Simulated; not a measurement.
Structure data:

```xyz
12
Lattice="4.0476 0.0000 0.0000 -2.0238 3.5053 0.0000 0.0000 0.0000 19.9889" Properties=species:S:1:pos:R:3 pbc="T T T"
Al    0.0000    2.3369   19.9868
Ga    2.0238    1.1684    3.3378
As    0.0000    2.3369    2.4902
As    2.0238    1.1684    5.8332
Ga    0.0000    2.3369    6.6748
Al    2.0238    1.1684    9.9923
As    0.0000    2.3369    9.1708
As    2.0238    1.1684   12.4846
Ga    0.0000    2.3369   13.3323
Ga    2.0238    1.1684   16.6692
As    0.0000    2.3369   15.8277
As    2.0238    1.1684   19.1653
```

What crystal do these data define?

Answer. The formula is AlGa$_{2}$As$_{3}$. It takes space group P6_3mc (No. 186) on a primitive hexagonal lattice. The cell comprises 2 formula units: 2 Al, 4 Ga, 6 As. The polyhedra are AlAs4 tetrahedra and GaAs4 tetrahedra; they share corners. Each Al atom is coordinated by four As in a tetrahedral arrangement at 2.48 to 2.49 Å. The neighbours of Ga are four As in a tetrahedral arrangement at 2.48 to 2.50 Å. As takes three kinds of site: 2b with three Ga and one Al in a tetrahedral arrangement (2.49 Å to Ga, 2.49 Å to Al); 2b with four Ga in a tetrahedral arrangement at 2.48 to 2.50 Å; 2b with three Al and one Ga in a tetrahedral arrangement (2.48 Å to Al, 2.50 Å to Ga). The bonds build a three-dimensional framework.

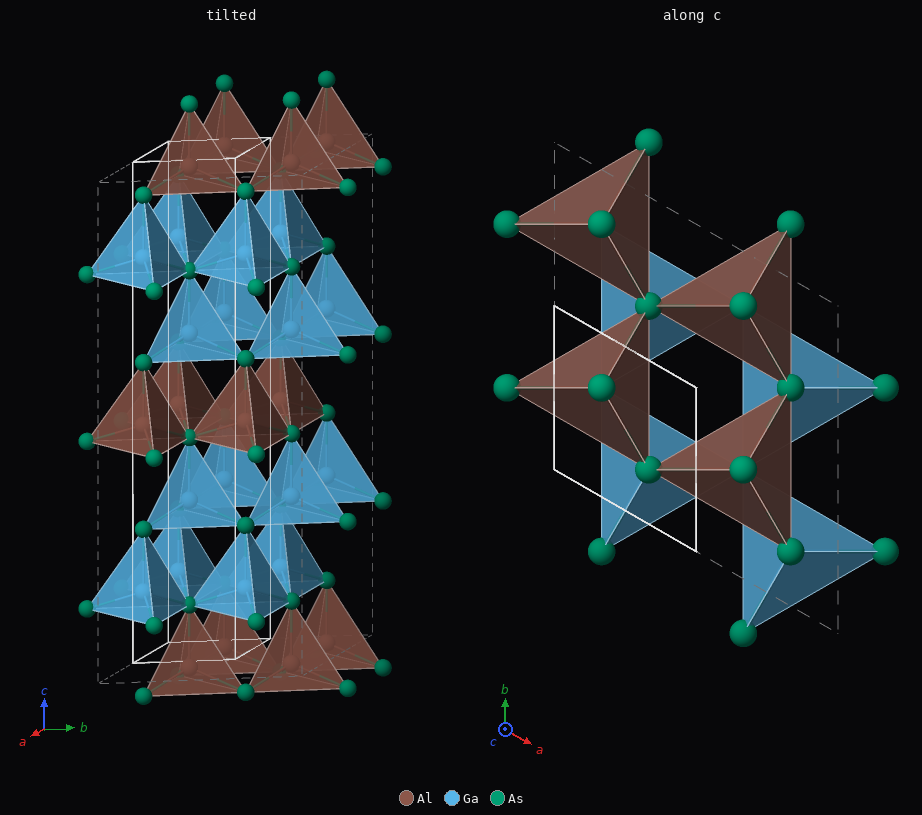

Crystal structure, polyhedral style, seen slightly off an axis and along the c axis. The structure is repeated 2×2×1 times; solid lines mark one conventional unit cell. A few atoms beyond the faces are included. Colours: aluminium brown, gallium blue, arsenic teal.

Source of the structure: a structure based on an entry of the Materials Project. It was relaxed with DFT PBE, scalar-relativistic, plane waves, PAW.

The PBE cell relaxation behind this (12 atoms in its input) needed 3.7 min of wall time on 2 threads of Arm Neoverse V1, with a peak memory of 1 GiB. Command: `dft run input.yaml --threads 2 --pin off --max-ram 5120MiB --backend cpu --events-out ev --progress --plain --runs-dir out`. The host was shared with other jobs. The program was a development build.
